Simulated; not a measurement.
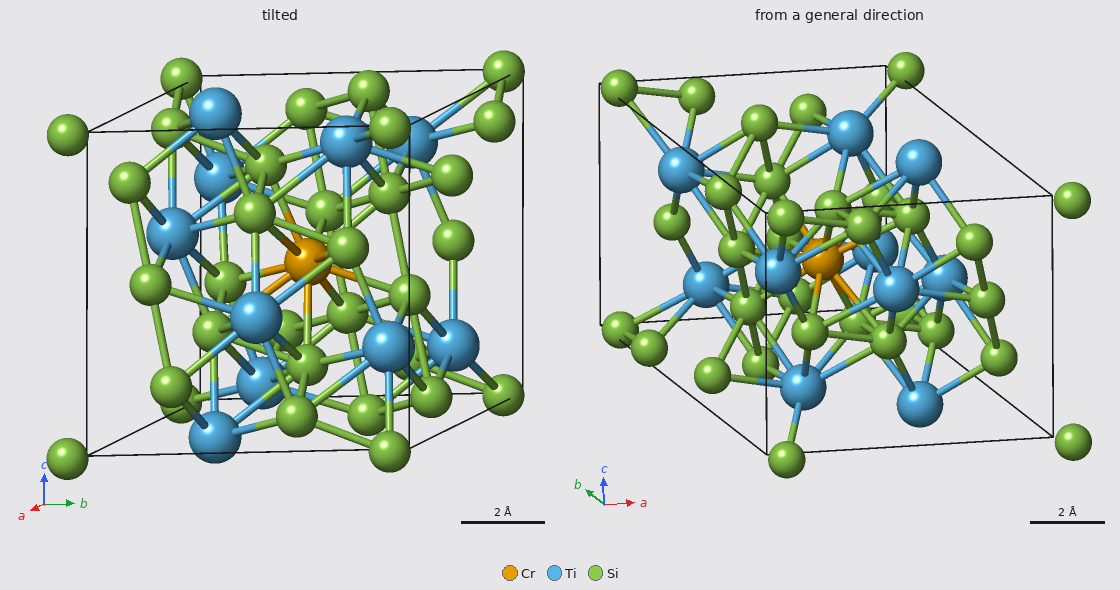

View slightly off an axis and from a general direction, drawn as a ball-and-stick model. Lines trace the edges of the supercell. The host is TiSi2, in a cell of 30 sites, and the cell is neutral.

> Identify the point defect.

Chromium on a titanium site (a substitutional impurity). It is bonded to ten Si at about 2.6 to 2.9 Å. Some metal-metal contacts may not be counted.

All computed values are from DFT PBE, scalar-relativistic, plane waves, PAW. Settings: wavefunction cutoff 420 eV, k-point mesh 4×4×3, Gaussian smearing of 0.1 eV, collinear spins.

> Does the defective cell carry a moment?

Yes, a net moment of 1.5 μB per cell in this solution.

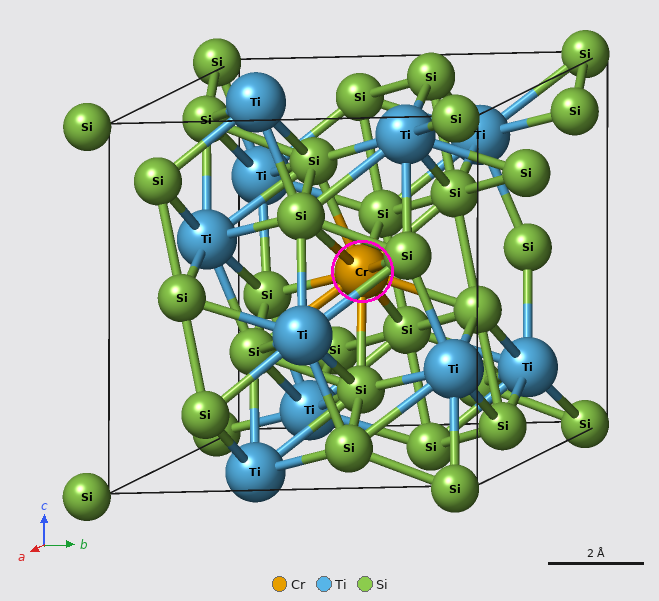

The same cell with a ring at the defect's site.

The atoms were relaxed in the host's cell with DFT PBE, scalar-relativistic, plane waves, PAW.

Run time: the PBE relaxation behind this (30 atoms in its input) took 4.2 min on 4 threads of Intel Xeon 6975P-C (Granite Rapids), with a peak memory of 2.4 GiB. The machine was shared with other jobs. The program was a development build.
